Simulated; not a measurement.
# TiAl2 (slab): what the fields show

Input file:

```
crystal:
  lattice:
    - [3.9332707229, 0.0, 0.0]
    - [-1.9666353615, 7.277668167, 0.0]
    - [0.0, 0.0, 27.8531394426]
  atoms:
    - { symbol: Al, position: [0.955343355, 0.91068671, 0.2692694666] }
    - { symbol: Al, position: [0.1516303415, 0.303260683, 0.2877877406] }
    - { symbol: Al, position: [0.3479173279, 0.6958346559, 0.3063060146] }
    - { symbol: Ti, position: [0.5429254515, 0.085850903, 0.3252651935] }
    - { symbol: Al, position: [0.7274455122, 0.4548910244, 0.3478402713] }
    - { symbol: Ti, position: [0.9119655729, 0.8239311458, 0.3704153491] }
    - { symbol: Al, position: [0.1069736965, 0.213947393, 0.389374528] }
    - { symbol: Al, position: [0.303260683, 0.6065213659, 0.407892802] }
    - { symbol: Al, position: [0.4995476694, 0.9990953388, 0.426411076] }
    - { symbol: Ti, position: [0.694555793, 0.389111586, 0.445370255] }
    - { symbol: Al, position: [0.8790758537, 0.7581517074, 0.4679453328] }
    - { symbol: Ti, position: [0.0635959144, 0.1271918288, 0.4905204105] }
    - { symbol: Al, position: [0.258604038, 0.5172080759, 0.5094795895] }
    - { symbol: Al, position: [0.4548910244, 0.9097820489, 0.5279978635] }
    - { symbol: Al, position: [0.6511780109, 0.3023560218, 0.5465161375] }
    - { symbol: Ti, position: [0.8461861345, 0.6923722689, 0.5654753164] }
    - { symbol: Al, position: [0.0307061952, 0.0614123903, 0.5880503942] }
    - { symbol: Ti, position: [0.2152262559, 0.4304525117, 0.610625472] }
    - { symbol: Al, position: [0.4102343794, 0.8204687589, 0.6295846509] }
    - { symbol: Al, position: [0.6065213659, 0.2130427318, 0.6481029249] }
    - { symbol: Al, position: [0.8028083524, 0.6056167047, 0.6666211989] }
    - { symbol: Ti, position: [0.9978164759, 0.9956329519, 0.6855803779] }
    - { symbol: Al, position: [0.1823365366, 0.3646730733, 0.7081554557] }
    - { symbol: Ti, position: [0.3668565974, 0.7337131947, 0.7307305334] }
basis:
  ecutwfc: 420
kpoints:
  mp_grid: { grid: [9, 5, 1] }
hamiltonian:
  xc: pbe
scf:
  occupations: { method: gaussian, width: 0.1 }
output:
  forces: true
  stress: true
  eigenvalues: true
  write_density: true
  write_potential: true
  elf: true
  volumetric_format: npy
efield:
  axis: 3
  dipole_correction: true
  ramp_width: 0.04
```

Run with:

```sh
dft run input.yaml --threads 2 --pin off --max-ram 5120MiB --backend cpu --events-out ev --progress --plain --runs-dir out
```

Not relaxed (largest force component 1.0 eV/Å); computed without spin polarisation.

Theory: DFT PBE, scalar-relativistic, plane waves, PAW.

In a PAW calculation such maps are meaningful between the atoms, not at the nuclei.

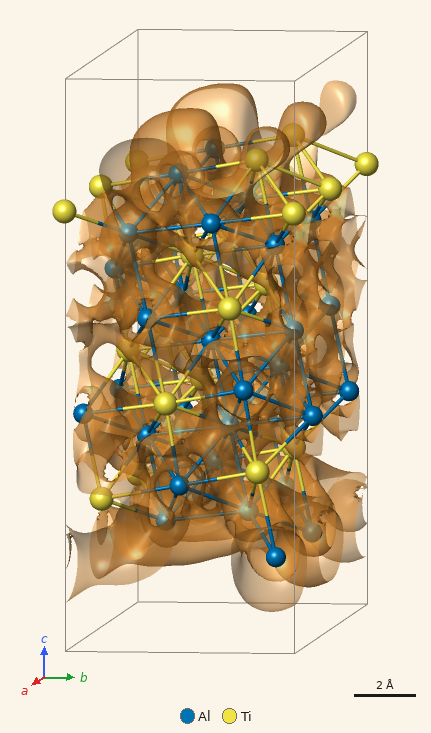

Figure 1. Isosurface of the ELF at 0.6 (orange), seen slightly off an axis. Core shells and regions of very low density are left out. Sticks mark near contacts.

Where are the electrons localised?

Answer. At this value the surface marks out sheets that run through the cell in two directions, counted in one cell of 24 atoms. Counts are for one cell; the picture repeats the cell along the surface. Profiles from the grid: Al–Al (2.72 Å): the ELF peaks at about 0.70 between the atoms. Ti–Al (2.73 Å): the ELF is about 0.35 at the midpoint.

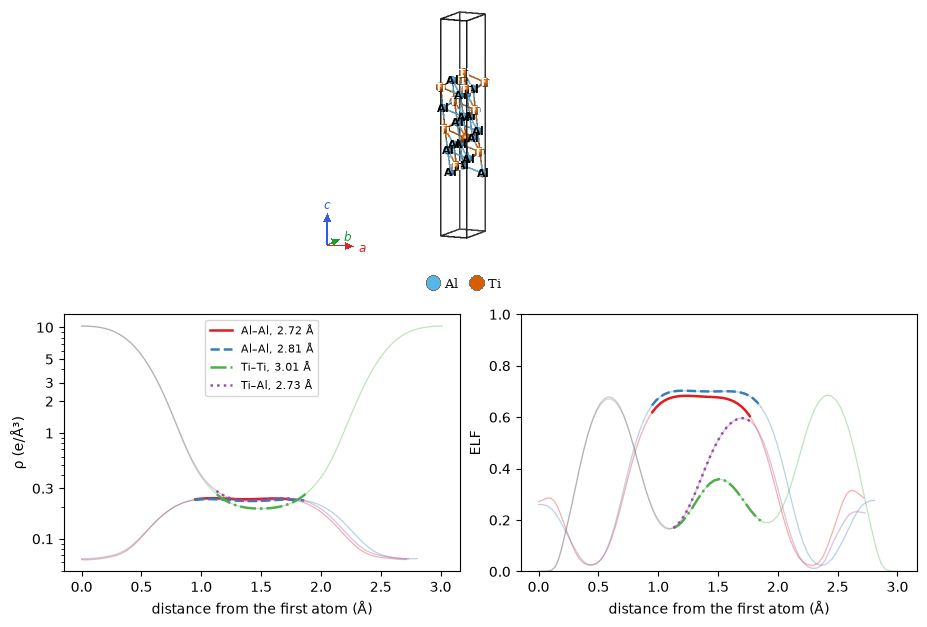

Figure 2. Valence charge density (pseudo) and ELF along straight lines between neighbouring atoms. Thin, pale parts lie inside the atomic spheres. The structure is drawn too.

Compare the contacts.

Answer. Al–Al (2.72 Å): the density is about 0.24 e/Å³ at the midpoint; the ELF peaks at about 0.70 between the atoms.
Al–Al (2.81 Å): the density is about 0.23 e/Å³ at the midpoint; the ELF peaks at about 0.70 between the atoms.
Ti–Ti (3.01 Å): ρ at the midpoint is about 0.19 e/Å³; the ELF is about 0.35 at the midpoint.
Ti–Al (2.73 Å): ρ at the midpoint is about 0.23 e/Å³; the ELF is about 0.35 at the midpoint.

Does the calculation make it a metal, or give it a gap?

Answer. It has no gap at the Fermi level at this level of theory.

The PBE single point behind this (24 atoms in its input) took 3.5 min on 2 threads of Intel Xeon Platinum 8259CL (Skylake/Cascade Lake), with a peak memory of 2.1 GiB. The host was shared, and the program was a development build.
